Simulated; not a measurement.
# Mending a single-point calculation on Ni2Si

System: Ni2Si (slab, 24 atoms in the cell).
Method of run 1: DFT, PBEsol, plane waves, PAW, no spin polarisation.

The structure derives from an entry of the Crystallography Open Database. Some settings of this run were made unusual or wrong on purpose. Text and figures count atoms from 1; the logs count them from 0 in places.

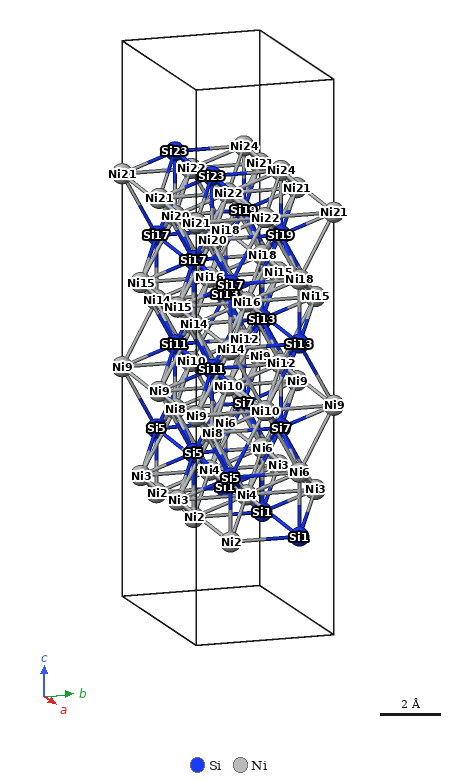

**Figure 1.** The structure (ball-and-stick view of the 2 × 1 repeat of the cell, with the vacuum cut short, seen slightly off an axis; atoms are numbered from 1 in the order of the input). An atom can appear more than once, as a periodic image.

## Input, run 1
```yaml
crystal:
  lattice:
    - [3.8684636528, 0.0, 0.0]
    - [0.0, 4.9169852583, 0.0]
    - [0.0, 0.0, 27.2840219222]
  atoms:
    - { symbol: Si, position: [0.0, 0.75, 0.2748861594] }
    - { symbol: Ni, position: [0.0, 0.25, 0.2748861594] }
    - { symbol: Ni, position: [0.5, 0.0, 0.3158159486] }
    - { symbol: Ni, position: [0.5, 0.5, 0.3158159486] }
    - { symbol: Si, position: [0.0, 0.25, 0.3567457378] }
    - { symbol: Ni, position: [0.0, 0.75, 0.3567457378] }
    - { symbol: Si, position: [0.5, 0.75, 0.397675527] }
    - { symbol: Ni, position: [0.5, 0.25, 0.397675527] }
    - { symbol: Ni, position: [0.0, 0.0, 0.4386053162] }
    - { symbol: Ni, position: [0.0, 0.5, 0.4386053162] }
    - { symbol: Si, position: [0.5, 0.25, 0.4795351054] }
    - { symbol: Ni, position: [0.5, 0.75, 0.4795351054] }
    - { symbol: Si, position: [0.0, 0.75, 0.5204648946] }
    - { symbol: Ni, position: [0.0, 0.25, 0.5204648946] }
    - { symbol: Ni, position: [0.5, 0.0, 0.5613946838] }
    - { symbol: Ni, position: [0.5, 0.5, 0.5613946838] }
    - { symbol: Si, position: [0.0, 0.25, 0.602324473] }
    - { symbol: Ni, position: [0.0, 0.75, 0.602324473] }
    - { symbol: Si, position: [0.5, 0.75, 0.6432542622] }
    - { symbol: Ni, position: [0.5, 0.25, 0.6432542622] }
    - { symbol: Ni, position: [0.0, 0.0, 0.6841840514] }
    - { symbol: Ni, position: [0.0, 0.5, 0.6841840514] }
    - { symbol: Si, position: [0.5, 0.25, 0.7251138406] }
    - { symbol: Ni, position: [0.5, 0.75, 0.7251138406] }
basis:
  ecutwfc: "120 eV"
kpoints:
  mp_grid: { grid: [9, 7, 1] }
hamiltonian:
  xc: pbesol
scf:
  occupations: { method: gaussian, width: 0.1 }
  max_iter: 75
output:
  forces: true
  eigenvalues: true
  stress: true
efield:
  axis: 3
  dipole_correction: true
  ramp_width: 0.04
```

Command:
```bash
dft run input.yaml --threads 4 --pin off --max-ram 10240MiB --backend cpu --events-out ev --progress --plain --runs-dir out
```

Hardware: 4 threads of Intel Xeon (Granite Rapids), 32 GiB of memory available, shared host.

## Output, shortened to warnings, some set-up lines, iterations and results (run 1)
```
Warning: basis.ecutwfc = 120 eV is below the records' recommended 420 eV, and the density's cutoff is lower with it unless basis.ecutrho_ratio is high enough to keep the records' density cutoff: compare with a run at a higher cutoff
WARN: efield: at this solve's end the planar-averaged density reaches 1.36e-2 e/Å³ inside the ramp window [0.9433, 0.0567] (bound 1e-5 e/Å³), and -7.53e-3 e/Å³ on another of its planes; by the running means of the window's planes the mean density over a ramp is at most 6.58e-3 e/Å³, which is held to the bound (the quickstart, § The vacuum guard, A window that rings); the window's nearer edge …
Basis set: ecut = 120 eV, 1591 PW (Γ), exchange–correlation on 30×36×200 points (8 copies of the dense FFT grid, shifted against one another)
Symmetry: 4 space group operations
k-points: 20 of 63
Initial density: superposition of atomic densities (neutral atoms: chi_scale 0, normalization atom), corrected by the library's trained network
[...]
SCF iter   1: F=—  HF=-95770.478792 eV  |F-HF|=—  |Δ(HF+E_count)|=         —  Δρ=1.43e0  dr2=1.29e4  ethr=1.77e-3  p=0.000 e·Å  D=1.15e-13 V/Å  ΔV_dip=-0.00 eV  …
SCF iter   2: F=—  HF=-94395.914223 eV  |F-HF|=—  |Δ(HF+E_count)|=    1.37e3  Δρ=8.14e-1  dr2=2.87e3  ethr=1.77e-3  p=0.001 e·Å  D=2.42e-4 V/Å  ΔV_dip=-0.01 eV  …
SCF iter   3: F=—  HF=-93481.998496 eV  |F-HF|=—  |Δ(HF+E_count)|=    9.14e2  Δρ=1.96e-1  dr2=1.91e2  ethr=1.77e-3  p=-0.010 e·Å  D=-3.45e-3 V/Å  ΔV_dip=0.09 eV  …
SCF iter   4: F=—  HF=-93428.237029 eV  |F-HF|=—  |Δ(HF+E_count)|=    5.38e1  Δρ=4.92e-2  dr2=2.33e1  ethr=1.77e-3  p=0.043 e·Å  D=1.50e-2 V/Å  ΔV_dip=-0.41 eV  …
SCF iter   5: F=—  HF=-93424.777463 eV  |F-HF|=—  |Δ(HF+E_count)|=    3.46e0  Δρ=1.37e-2  dr2=4.39e0  ethr=1.77e-3  p=0.021 e·Å  D=7.18e-3 V/Å  ΔV_dip=-0.20 eV  …
[... 11 lines ...]
SCF iter  17: F=—  HF=-93422.671341 eV  |F-HF|=—  |Δ(HF+E_count)|=   8.19e-6  Δρ=1.48e-5  dr2=3.26e-6  ethr=7.02e-9  p=-0.000 e·Å  D=-2.18e-6 V/Å  ΔV_dip=0.00 eV  …
SCF iter  18: F=—  HF=-93422.671341 eV  |F-HF|=—  |Δ(HF+E_count)|=   3.74e-7  Δρ=3.03e-5  dr2=6.29e-6  ethr=1.02e-9  p=-0.000 e·Å  D=-4.46e-6 V/Å  ΔV_dip=0.00 eV  …
SCF iter  19: F=—  HF=-93422.671340 eV  |F-HF|=—  |Δ(HF+E_count)|=   1.01e-6  Δρ=4.51e-6  dr2=2.30e-7  ethr=1.02e-9  p=-0.000 e·Å  D=-1.50e-6 V/Å  ΔV_dip=0.00 eV  …
SCF iter  20: F=-93422.671340 eV  HF=-93422.671340 eV  |F-HF|=1.56e-8  |Δ(HF+E_count)|=   1.64e-8  Δρ=1.47e-6  dr2=1.94e-8  ethr=3.13e-11  p=-0.000 e·Å  D=-3.55e-7 V/Å  …
SCF 1 converged in 20 iterations: F = -93422.671340 eV  dr2 = 1.94e-8
SCF converged after 20 iterations
Free energy (F): -93422.671340 eV
Harris-Foulkes:  -93422.671340 eV  (|F-HF|=1.56e-8)
Internal energy: -93422.580267 eV  (E = F + TS)
E sigma→0 (E₀):  -93422.625803 eV
Entropy (-TS):   -0.091073 eV (-3.795 meV/atom)
Fermi energy:    1.525888 eV
Dipole field:    D = -0.000027 V/Å  (p = -0.000076 e·Å, saw-weighted, corrected)
Work function:   Φ+ = 20.5774 eV (in doubt: plateau slope 9.2e-1 eV/Å)   Φ− = 20.5767 eV (in doubt: plateau slope 9.2e-1 eV/Å)
Levels:          The Fermi level and band energies are counted from a zero that moves with the ramp; work functions are not
Vacuum region:   at the solve's end the planar-averaged density reaches 1.36e-2 e/Å³ inside the ramp window [0.9433, 0.0567] (bound 1e-5 e/Å³), and -7.53e-3 e/Å³ on another of its planes; by the running means of the window's planes the mean density over a ramp is at most 6.58e-3 e/Å³, which is held …
--- Per-component energies (eV) ---
  E_band       = -14752.344210
  E_kinetic    = 9061.358555
  E_local      = -630695.632089  (includes V_loc(G=0)·N_el)
  E_nonlocal   = 8402.220995
  E_hartree    = 305408.757088
  E_xc         = -2432.413329
  E_vxc        = -2963.648290  (∫ρ·V_xc dr)
  E_paw        = -29181.260633  (= ΣΔE_a)
  E_vpaw       = -9348.759675  (= ΣTr[D̂ρ^β])
  E_aug_tail   = -25.366995  (compensation charges beyond the density's cutoff)
  E_efield     = 0.000000  (sawtooth field / dipole correction)
  E_vefield    = 0.000000  (∫n·V_field dr)
  E_ewald      = 246036.347034
  E_core_change = 3.409107  (= ΣΔE_core)
  E_smearing   = -0.091073  (= −TS)
  E_closure    = -0.000000  (closes the sum)
  Σ components = -93422.671340   (vs F -93422.671340, Δ=0.00e0)
--- Forces (eV/Å), atoms counted from 1 ---
  atom   1  Si    -0.00000000     0.00000000    -2.71651041
  atom   2  Ni    -0.00000000     0.00000000   -18.45328531
  atom   3  Ni     0.00000000    -3.19505477    -8.05148120
  atom   4  Ni    -0.00000000     3.19505477    -8.05148120
  atom   5  Si    -0.00000000     0.00000000    -0.62015316
  atom   6  Ni     0.00000000    -0.00000000    -0.09287898
  atom   7  Si     0.00000000    -0.00000000     0.23553826
  atom   8  Ni     0.00000000     0.00000000    -1.38943851
  atom   9  Ni     0.00000000    -0.40516220     0.29348531
  atom  10  Ni     0.00000000     0.40516220     0.29348531
  atom  11  Si    -0.00000000    -0.00000000     0.11627159
  atom  12  Ni     0.00000000    -0.00000000    -1.12230779
  atom  13  Si     0.00000000     0.00000000    -0.11626699
  atom  14  Ni    -0.00000000    -0.00000000     1.12222820
  atom  15  Ni     0.00000000     0.40519096    -0.29352075
[...]
```

Q: What went wrong, and how is the input to be mended?

A: A setting was made wrong on purpose: a cutoff far too low (`basis.ecutwfc`). The plane-wave basis is far from complete, so energies, forces and above all the stress are wrong. The run converged all the same; its numbers are those of the faulty input and shouldn't be used. Notes on the run: the cutoff is below the recommended one; the density in the vacuum is higher than it should be, so vacuum levels may be off.

A run of the same system that converges differs from this input as follows (lines with − go, lines with + come):
```diff
-  ecutwfc: "120 eV"
+  ecutwfc: 420
-  max_iter: 75
```

## Output, shortened to warnings, some set-up lines, iterations and results (run 2)
```
Basis set: ecut = 420 eV, 10219 PW (Γ), exchange–correlation on 54×72×384 points (8 copies of the dense FFT grid, shifted against one another)
Symmetry: 4 space group operations
k-points: 20 of 63
Initial density: superposition of atomic densities (neutral atoms: chi_scale 0, normalization atom), corrected by the library's trained network
[...]
SCF iter   1: F=—  HF=-97859.891121 eV  |F-HF|=—  |Δ(HF+E_count)|=         —  Δρ=1.77e-2  dr2=1.63e0  ethr=1.77e-3  p=0.000 e·Å  D=4.16e-13 V/Å  ΔV_dip=-0.00 eV  …
SCF iter   2: F=—  HF=-97860.127636 eV  |F-HF|=—  |Δ(HF+E_count)|=   2.37e-1  Δρ=2.72e-2  dr2=2.11e0  ethr=5.10e-4  p=0.000 e·Å  D=1.79e-5 V/Å  ΔV_dip=-0.00 eV  …
SCF iter   3: F=—  HF=-97859.802844 eV  |F-HF|=—  |Δ(HF+E_count)|=   3.25e-1  Δρ=9.62e-3  dr2=2.82e-1  ethr=5.10e-4  p=0.000 e·Å  D=1.79e-5 V/Å  ΔV_dip=-0.00 eV  …
SCF iter   4: F=—  HF=-97859.757559 eV  |F-HF|=—  |Δ(HF+E_count)|=   4.53e-2  Δρ=1.09e-3  dr2=4.90e-3  ethr=8.80e-5  p=-0.000 e·Å  D=-4.00e-7 V/Å  ΔV_dip=0.00 eV  …
SCF iter   5: F=—  HF=-97859.757690 eV  |F-HF|=—  |Δ(HF+E_count)|=   1.31e-4  Δρ=8.26e-4  dr2=2.78e-3  ethr=1.53e-6  p=0.000 e·Å  D=4.61e-6 V/Å  ΔV_dip=-0.00 eV  …
SCF iter   6: F=—  HF=-97859.757839 eV  |F-HF|=—  |Δ(HF+E_count)|=   1.49e-4  Δρ=3.58e-4  dr2=7.09e-4  ethr=8.68e-7  p=0.000 e·Å  D=3.78e-6 V/Å  ΔV_dip=-0.00 eV  …
SCF iter   7: F=—  HF=-97859.757928 eV  |F-HF|=—  |Δ(HF+E_count)|=   8.93e-5  Δρ=1.81e-4  dr2=1.32e-4  ethr=2.21e-7  p=0.000 e·Å  D=1.77e-6 V/Å  ΔV_dip=-0.00 eV  …
SCF iter   8: F=—  HF=-97859.757907 eV  |F-HF|=—  |Δ(HF+E_count)|=   2.06e-5  Δρ=3.86e-5  dr2=6.28e-6  ethr=4.13e-8  p=0.000 e·Å  D=7.35e-7 V/Å  ΔV_dip=-0.00 eV  …
SCF iter   9: F=—  HF=-97859.757852 eV  |F-HF|=—  |Δ(HF+E_count)|=   5.55e-5  Δρ=2.09e-5  dr2=1.45e-6  ethr=1.96e-9  p=0.000 e·Å  D=5.38e-7 V/Å  ΔV_dip=-0.00 eV  …
SCF iter  10: F=—  HF=-97859.757855 eV  |F-HF|=—  |Δ(HF+E_count)|=   3.06e-6  Δρ=8.68e-6  dr2=2.59e-7  ethr=4.54e-10  p=0.000 e·Å  D=1.75e-7 V/Å  ΔV_dip=-0.00 eV  …
SCF iter  11: F=-97859.757856 eV  HF=-97859.757856 eV  |F-HF|=1.45e-7  |Δ(HF+E_count)|=   8.63e-7  Δρ=2.39e-6  dr2=3.35e-8  ethr=3.13e-11  p=0.000 e·Å  D=1.79e-7 V/Å  …
SCF 1 converged in 11 iterations: F = -97859.757856 eV  dr2 = 3.35e-8
SCF converged after 11 iterations
Free energy (F): -97859.757856 eV
Harris-Foulkes:  -97859.757856 eV  (|F-HF|=1.45e-7)
Internal energy: -97859.673444 eV  (E = F + TS)
E sigma→0 (E₀):  -97859.715650 eV
Entropy (-TS):   -0.084412 eV (-3.517 meV/atom)
Fermi energy:    6.180249 eV
Dipole field:    D = 0.000021 V/Å  (p = 0.000059 e·Å, saw-weighted, corrected)
Work function:   Φ+ = 4.8769 eV   Φ− = 4.8774 eV
Levels:          The Fermi level and band energies are counted from a zero that moves with the ramp; work functions are not
--- Per-component energies (eV) ---
  E_band       = -8032.289020
  E_kinetic    = 4905.234801
  E_local      = -642990.727559  (includes V_loc(G=0)·N_el)
  E_nonlocal   = 10412.638822
  E_hartree    = 315122.588636
  E_xc         = -1806.041721
  E_vxc        = -2146.426153  (∫ρ·V_xc dr)
  E_paw        = -29543.130103  (= ΣΔE_a)
  E_vpaw       = -8458.262222  (= ΣTr[D̂ρ^β])
  E_aug_tail   = 0.007538  (compensation charges beyond the density's cutoff)
  E_efield     = 0.000000  (sawtooth field / dipole correction)
  E_vefield    = 0.000000  (∫n·V_field dr)
  E_ewald      = 246036.347034
  E_core_change = 3.409107  (= ΣΔE_core)
  E_smearing   = -0.084412  (= −TS)
  E_closure    = 0.000000  (closes the sum)
  Σ components = -97859.757856   (vs F -97859.757856, Δ=0.00e0)
--- Forces (eV/Å), atoms counted from 1 ---
  atom   1  Si    -0.00000000     0.00000000     0.26352653
  atom   2  Ni    -0.00000000     0.00000000     0.50005175
  atom   3  Ni     0.00000000    -0.14683301    -0.20498650
  atom   4  Ni     0.00000000     0.14683301    -0.20498650
  atom   5  Si     0.00000000    -0.00000000    -0.63156280
  atom   6  Ni    -0.00000000     0.00000000     0.35253020
  atom   7  Si    -0.00000000     0.00000000    -0.23756036
  atom   8  Ni     0.00000000     0.00000000     0.11998792
  atom   9  Ni     0.00000000    -0.00280105     0.06405846
  atom  10  Ni    -0.00000000     0.00280105     0.06405846
  atom  11  Si     0.00000000    -0.00000000    -0.05486639
  atom  12  Ni     0.00000000     0.00000000    -0.02115331
  atom  13  Si    -0.00000000     0.00000000     0.05486795
  atom  14  Ni     0.00000000     0.00000000     0.02115360
  atom  15  Ni    -0.00000000     0.00279942    -0.06405797
  atom  16  Ni     0.00000000    -0.00279942    -0.06405797
  atom  17  Si    -0.00000000    -0.00000000     0.23755809
  atom  18  Ni     0.00000000     0.00000000    -0.11998710
  atom  19  Si    -0.00000000     0.00000000     0.63156361
  atom  20  Ni    -0.00000000     0.00000000    -0.35252384
  atom  21  Ni     0.00000000     0.14683487     0.20498542
  atom  22  Ni     0.00000000    -0.14683487     0.20498542
  atom  23  Si    -0.00000000     0.00000000    -0.26352933
[...]
```

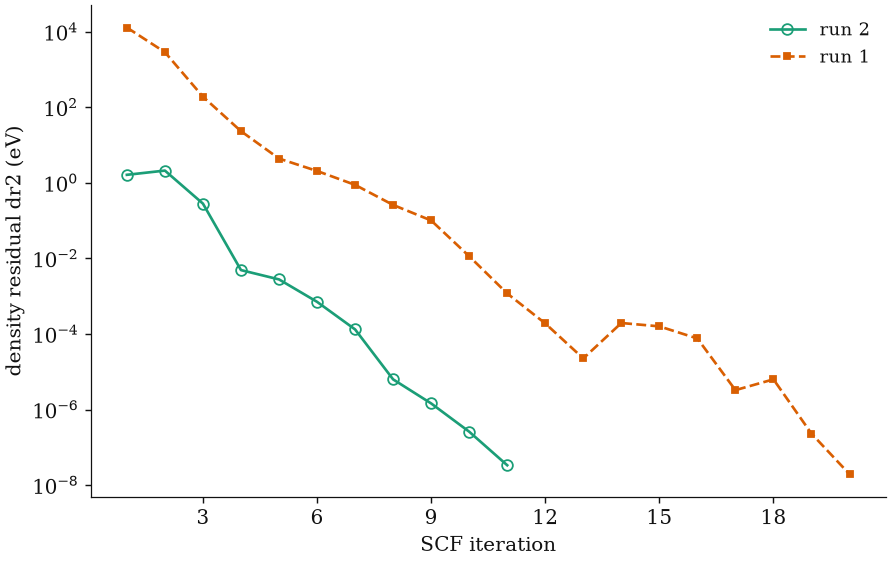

**Figure 2.** Convergence of the two runs: density residual dr2 against the SCF iteration. Run 2 takes 11 iterations in all, and run 1 takes 20.

## The two runs side by side

| quantity | run 1 | run 2 |
| --- | --- | --- |
| outcome | converged | converged |
| free energy per atom (eV) | −3892.6113 | −4077.4899 |
| energy per atom, smearing taken to zero (eV) | −3892.6094 | −4077.4882 |
| gap on the mesh (eV) | 0.00 | 0.00 |
| work function (eV) | – | 4.88 |
| largest force (eV/Å) | 18.453 | 0.632 |
| SCF iterations | 20 | 11 |
| irreducible k-points | 20 | 20 |
| plane waves at Γ | 1591 | 10219 |
| wall time (shared host) | 31 s | 42 s |

The free energy of run 2 is 184878.6 meV per atom lower, which comes mainly from the change of cutoff or grids; a solver setting shouldn't move a converged energy. The largest force goes from 18.453 to 0.632 eV/Å. More plane waves can only lower the energy of a fixed Hamiltonian, so the higher cutoff gives the lower value. The SCF takes 11 iterations against 20. The plane waves at Γ go from 1591 to 10219.

Notes on run 2: The run has no spin polarisation, so a magnetic state may lie lower.
